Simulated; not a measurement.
System: NbAgO₃, space group P4/mbm (No. 127).

The given structure:
```
CELL_PARAMETERS angstrom
5.50008 0.00000 0.00000
0.00000 5.50008 0.00000
0.00000 0.00000 3.95194
ATOMIC_POSITIONS crystal
Nb 0.50000 0.50000 0.00000
Nb 0.00000 0.00000 0.00000
Ag 0.50000 0.00000 0.50000
Ag 0.00000 0.50000 0.50000
O 0.50000 0.50000 0.50000
O 0.00000 0.00000 0.50000
O 0.80625 0.69375 0.00000
O 0.19375 0.30625 0.00000
O 0.69375 0.19375 0.00000
O 0.30625 0.80625 0.00000
```

Method: Born effective charges by linear response at the zone centre, in units of the proton charge, Cartesian axes of the given cell; DFT, PBEsol, plane waves, PAW. Level: PBEsol, no spin polarisation.

- periodic directions: 3
- potentials: PAW
- wave cutoff: 420 eV
- k mesh: 4×4×6

What does the calculation give for the mean Born effective charge of each atom? The cases: Nb 1; Nb 2; Ag 1; Ag 2; O 1; O 2; O 3; O 4; O 5; O 6.

Nb 1 and Nb 2 share the largest size, 9.75 e, and the charges add up to 0.00 e. O 1 and O 2 are equally anisotropic; for O 1: its diagonal components run from −7.84 to −1.89 e.

```tsv
atom	mean Born effective charge (e)	Born charge xx (e)	Born charge zz (e)
Nb 1	9.7	9.697	9.848
Nb 2	9.7	9.697	9.848
Ag 1	1.5	1.537	1.561
Ag 2	1.5	1.537	1.561
O 1	-3.9	-1.887	-7.841
O 2	-3.9	-1.887	-7.841
O 3	-3.7	-4.673	-1.784
O 4	-3.7	-4.673	-1.784
O 5	-3.7	-4.673	-1.784
O 6	-3.7	-4.673	-1.784
```

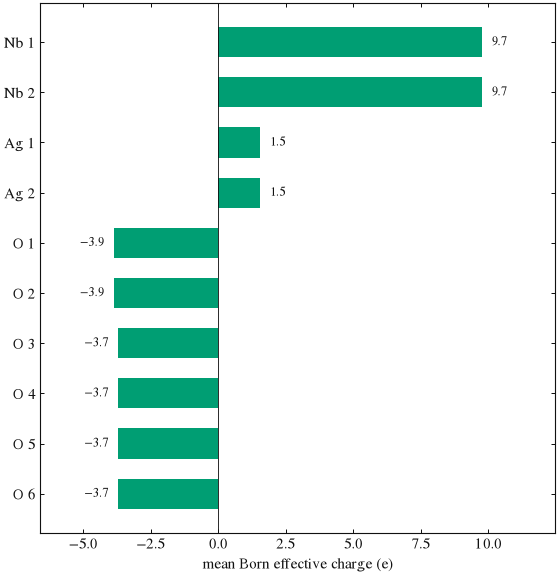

Keep in mind: response not fully shown to be converged on the k mesh.

The PBEsol phonon run behind this needed 2.7 min (wall time) on 4 threads of Intel Xeon Platinum 8259CL (Skylake/Cascade Lake), with a peak memory of 1.9 GiB. Launch command: `dft run input.yaml --threads 4 --pin off --max-ram 7372MiB --backend cpu --events-out ev --progress --plain --runs-dir out`. The host was shared, so the time is rough. The program was a development build.
